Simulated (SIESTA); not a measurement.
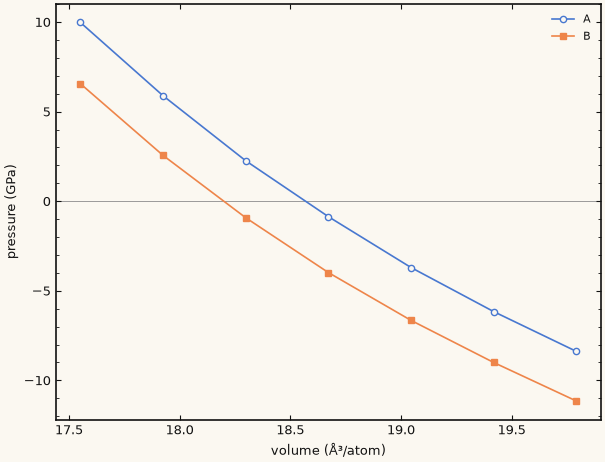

The plot gives the computed pressure against volume, with one curve for each functional, for PtS (space group P4_2/mmc). The labels are replaced by letters. In alphabetical order the cases are: LDA; PBEsol.

Method: DFT in numerical atomic orbitals with pseudopotentials, no spin polarisation; energies at scaled volumes of the given cell, shape and fractions fixed, counted from the fit's minimum, third-order Birch-Murnaghan fit (SIESTA 5.4.2). All runs: no spin polarisation.

| setting | value |
| --- | --- |
| k mesh | 8×8×5 |
| occupations | Fermi–Dirac |
| smearing width | 0.05 eV |
| potentials | PseudoDojo 0.4 standard, converted to PSML, two zetas on semicore shells |

### Which letter stands for which functional?

A: PBEsol; B: LDA.

Keep in mind: mulliken charges of long orbitals; short basis over semicore shells; spin-orbit coupling left out, heavy elements; the atomic fractions, and in a volume scan the shape, are frozen while scaling, which makes layered, chain and framework solids too stiff.

Run times: 16 timed runs behind this (inputs of 4 atoms) took 50 s to 7.2 min of wall time each (median 59 s), on one thread of Arm Neoverse V1 or Intel Xeon Platinum 8488C (Sapphire Rapids). Among them: LDA single point (7 runs), 50 to 57 s each; PBEsol equation of state, 7.2 min. This isn't a like-for-like benchmark. The hosts were shared with other jobs.
